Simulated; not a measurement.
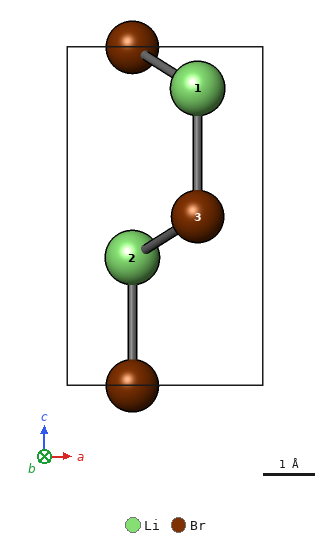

*The structure as given in the input (ball-and-stick view of the cell of the calculation, along the b axis; atoms are numbered from 1 in the order of the input).*

Near neighbours in the crystal (not all of them lie inside the picture): Li has 4 Br at 2.54 to 2.71 Å; Br has 4 Li at 2.54 to 2.71 Å.

**Single-point calculation, with input and output: LiBr**

System: LiBr (P6₃mc, 4 atoms in the cell).
Method: DFT LDA, scalar-relativistic, plane waves, PAW, no spin polarisation.

The structure derives from a Materials Project entry. It belongs to a series of runs on one base structure; here: strain +0.080 along x and y, +0.000 along z, atoms carried along. Figures and captions count atoms from 1; the log counts them from 0 in places.

### The input
```yaml
crystal:
  lattice:
    - [4.4710606567, 0.0, 0.0]
    - [-2.2355303283, 3.8720521105, 0.0]
    - [0.0, 0.0, 6.69329149]
  atoms:
    - { symbol: Li, position: [0.6666666667, 0.3333333333, 0.87687524] }
    - { symbol: Li, position: [0.3333333333, 0.6666666667, 0.37687524] }
    - { symbol: Br, position: [0.6666666667, 0.3333333333, 0.49812276] }
    - { symbol: Br, position: [0.3333333333, 0.6666666667, 0.99812276] }
basis:
  ecutwfc: 420
kpoints:
  mp_grid: { grid: [6, 6, 4] }
hamiltonian:
  xc: lda
scf:
  occupations: { method: gaussian, width: 0.05 }
output:
  forces: true
  stress: true
  eigenvalues: true
```

### Log
```
Engine: dft, aarch64-unknown-linux-gnu
Pseudopotentials: kind: paw
Pseudopotential: Li, paw, valence charge 3, recommended cutoff 420 eV (normal), Li.paw
Pseudopotential: Br, paw, valence charge 7, recommended cutoff 420 eV (normal), Br.paw
Functional definition: SPW92
  exchange = slater_x
  correlation = pw_c
Crystal: 4 atoms, lattice volume = 115.875 Å³
Basis set: ecut = 420 eV, 2261 PW (Γ)
Bands: 14, of which v1, the nominal top of the filled ones, is band 10 counted from 1 (9 counted from 0)
Symmetry: 12 space group operations
Space group: P63mc (ITA 186), of the structure as read, at distance tolerance 4.9e-5 Å
k-points: 21 of 144 (time reversal used)
Non-local potential: Li, projectors of the file, l = 0: 3, l = 1: 2, l = 2: 1
Non-local potential: Br, projectors of the file, l = 0: 2, l = 1: 2, l = 2: 2
PAW form: soft (Blöchl's): semilocal exchange-correlation on the pseudo side does not see the compensation charge
PAW frozen core: Br, regenerated for the run's functional, and the local potential with it (the file was generated under x = pbe(κ = 0.804, μ = 0.2195149727645171), c = pbe(β = 0.06672455060314922))
PAW one-centre angular grid: Li, 110 points (default); XC on 64 Gauss nodes
PAW one-centre angular grid: Br, 110 points (default); XC on 64 Gauss nodes
Initial density: superposition of atomic densities (neutral atoms: chi_scale 0, normalization atom), corrected by the library's trained network
Initial wavefunctions: pseudopotential atomic-orbital guess
Functional: x = slater, c = lda
SCF iter   1: F=—  HF=-5796.909975 eV  |F-HF|=—  |Δ(HF+E_count)|=         —  Δρ=4.05e-3  dr2=9.58e-3  ethr=1.77e-3  ⟨swp⟩=5.7  Hψ=1660  notcnv=0
preconditioner: auto → Resta (q_TF=auto, 2.036 Å⁻¹)  ε∞=2.6  [insulator: Δε(μ)=4.215 eV  Ē_g=10.873 eV  σ=0.050 eV  W_gap=1.00  n_scr=22 (ndim 8)  ℏωp=13.8 eV  f_vac=0.065  D(μ)=0.00/eV (n_scr^D=0)  ε∞_Penn≈2.6]
SCF iter   2: F=—  HF=-5796.901609 eV  |F-HF|=—  |Δ(HF+E_count)|=   8.37e-3  Δρ=2.01e-3  dr2=3.13e-3  ethr=4.79e-5  ⟨swp⟩=2.0  Hψ=747  notcnv=0
SCF iter   3: F=—  HF=-5796.899773 eV  |F-HF|=—  |Δ(HF+E_count)|=   1.84e-3  Δρ=3.18e-4  dr2=1.13e-4  ethr=1.57e-5  ⟨swp⟩=2.0  Hψ=336  notcnv=0
SCF iter   4: F=—  HF=-5796.899798 eV  |F-HF|=—  |Δ(HF+E_count)|=   2.47e-5  Δρ=5.88e-5  dr2=8.38e-6  ethr=5.65e-7  ⟨swp⟩=1.8  Hψ=422  notcnv=0
SCF iter   5: F=—  HF=-5796.899800 eV  |F-HF|=—  |Δ(HF+E_count)|=   2.19e-6  Δρ=1.53e-5  dr2=3.15e-7  ethr=4.19e-8  ⟨swp⟩=2.0  Hψ=420  notcnv=0
SCF iter   6: F=-5796.899801 eV  HF=-5796.899801 eV  |F-HF|=8.39e-9  |Δ(HF+E_count)|=   4.86e-7  Δρ=2.18e-6  dr2=9.35e-9  ethr=5.00e-10  ⟨swp⟩=6.1  Hψ=1431  notcnv=0
SCF 1 converged in 6 iterations: F = -5796.899801 eV  dr2 = 9.35e-9
  greatest PAW one-centre occupation: 1.000 electrons in one spin orbital (limit 2), on the Li atom at site 1 (counted from 0), in its partial waves of l = 0
SCF converged after 6 iterations
Free energy (F): -5796.899801 eV
Harris-Foulkes:  -5796.899801 eV  (|F-HF|=8.39e-9)
Internal energy: -5796.899801 eV  (E = F + TS)
E sigma→0 (E₀):  -5796.899801 eV
Fermi energy:    1.215520 eV
--- Per-component energies (eV) ---
  E_band       = -250.343423
  E_kinetic    = 309.509762
  E_local      = -811.613638  (includes V_loc(G=0)·N_el)
  E_nonlocal   = 77.173212
  E_hartree    = 229.235823
  E_xc         = -543.240953
  E_vxc        = -236.775579  (∫ρ·V_xc dr)
  E_paw        = -4358.262429  (= ΣΔE_a)
  E_vpaw       = -47.109531  (= ΣTr[D̂ρ^β])
  E_aug_tail   = 0.000030  (compensation charges beyond the density's cutoff)
  E_ewald      = -700.114630
  E_core_change = 0.413023  (= ΣΔE_core)
  E_smearing   = -0.000000  (= −TS)
  E_closure    = -0.000000  (closes the sum)
  Σ components = -5796.899801   (vs F -5796.899801, Δ=0.00e0)
--- Forces (eV/Å), atoms counted from 1 ---
  atom   1  Li    -0.00000000     0.00000000     0.08551333
  atom   2  Li     0.00000000    -0.00000000     0.08551333
  atom   3  Br     0.00000000    -0.00000000    -0.08552011
  atom   4  Br    -0.00000000     0.00000000    -0.08552011
  max |Σ_I F_I| component: 1.36e-5 eV/Å
--- Stress (GPa, compression-positive) ---
       -3.706065       0.000000       0.000000
        0.000000      -3.706065      -0.000000
        0.000000      -0.000000      -2.461898
  P = ⅓ Tr σ = -3.2913 GPa (-32.913 kbar)
--- Band table (eV; the first three rows and the last of 21) ---
  k-point 0: bands = ["-43.9331", "-43.9326", "-13.6099", "-13.3947", "-2.7352", "-1.3743", "-1.3743", "-1.0070", "-1.0070", "-0.8933", "3.3244", "5.3183", "7.1214", "7.1214"]
  k-point 1: bands = ["-43.9330", "-43.9327", "-13.5799", "-13.4278", "-2.5189", "-1.3229", "-1.3229", "-1.2472", "-1.0632", "-1.0632", "3.7500", "5.1720", "7.1312", "7.1312"]
  k-point 2: bands = ["-43.9329", "-43.9329", "-13.5054", "-13.5054", "-1.9437", "-1.9437", "-1.1955", "-1.1955", "-1.1955", "-1.1955", "4.5929", "4.5929", "7.3296", "7.3296"]
  k-point 20: bands = ["-43.9327", "-43.9327", "-13.4137", "-13.4137", "-2.3430", "-2.3430", "-2.0575", "-2.0575", "-1.2226", "-1.2226", "6.1093", "6.1093", "6.5842", "6.5842"]
```

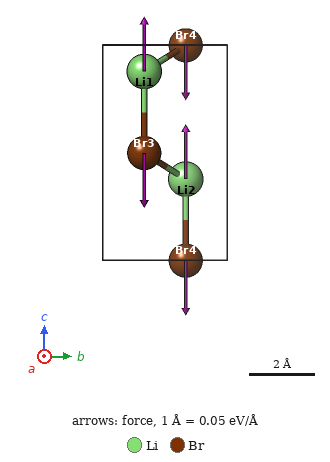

*Forces on the atoms as pink arrows (ball-and-stick view of the cell of the calculation, along the a axis; atoms are numbered from 1 in the order of the input).*

The largest act on Br3, Br4 (0.09 eV/Å); Li1, Li2 (0.09 eV/Å). The geometry is not a stationary point of this energy.

### Results in brief

```tsv
quantity	value
outcome	converged
space group (tolerance 0.01 Å)	P6₃mc (186)
electrons treated	20
free energy	−5796.8998 eV
Fermi energy	1.216 eV
gap on the k-point mesh	4.22 eV
pressure	−3.29 GPa
largest force (length of the vector)	0.086 eV/Å
hardware	1 thread of an Arm (aarch64) CPU, shared host
wall time	5.2 s
peak memory	0.29 GiB
```
